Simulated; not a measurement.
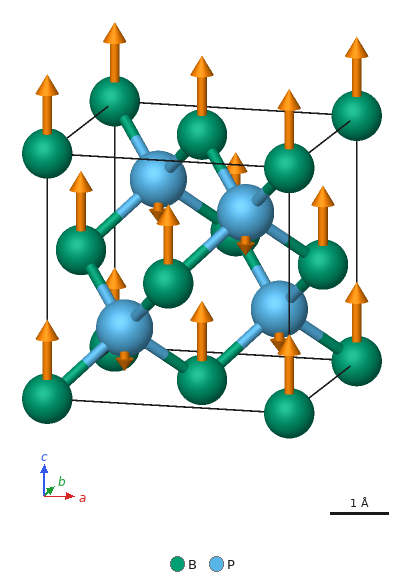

The lowest optical mode of solid BP relaxed at 16 GPa, space group F-43m (No. 216), at the zone centre. The orange arrows are the displacements of the atoms (eigenvector over the root of the mass), of arbitrary overall length and sign. A ball-and-stick model of the conventional cell (4 times the calculation's cell), seen slightly off an axis. Lengths and directions refer to the drawn axes.

Theory: DFT LDA, scalar-relativistic, plane waves, PAW. Settings: plane-wave cutoff 420 eV; k-point mesh 10 × 10 × 10; occupations fixed; target pressure 16 GPa; no spin polarisation.

Frequencies are those without the non-analytic (LO–TO) term.

Question: Is the structure stable against all modes at this point?

Answer: Yes: this softest mode has a real frequency, and so have all others here. That speaks for this wave vector alone: the rest of the zone isn't judged here. This is the T₂ mode (triply degenerate; one member of the set is drawn) at 888 cm⁻¹, the only optical level, infrared- and Raman-active by symmetry. The B sublattice moves against the P sublattice, along c; the kinetic energy is shared as B 74 %, P 26 %. Its infrared intensity is 7 (D/Å)²/amu for the set. The value is the transverse one; the longitudinal partner lies at 902 cm⁻¹.

Run time: the LDA phonon run behind this took 16 s (wall time) on one thread of Intel Xeon Platinum 8488C (Sapphire Rapids), with a peak memory of 0.5 GiB. Command: `dft run input.yaml --threads 1 --pin off --max-ram 3072MiB --backend cpu --events-out ev --progress --plain --runs-dir out`. The host was shared, so the time is rough. The program was a development build.
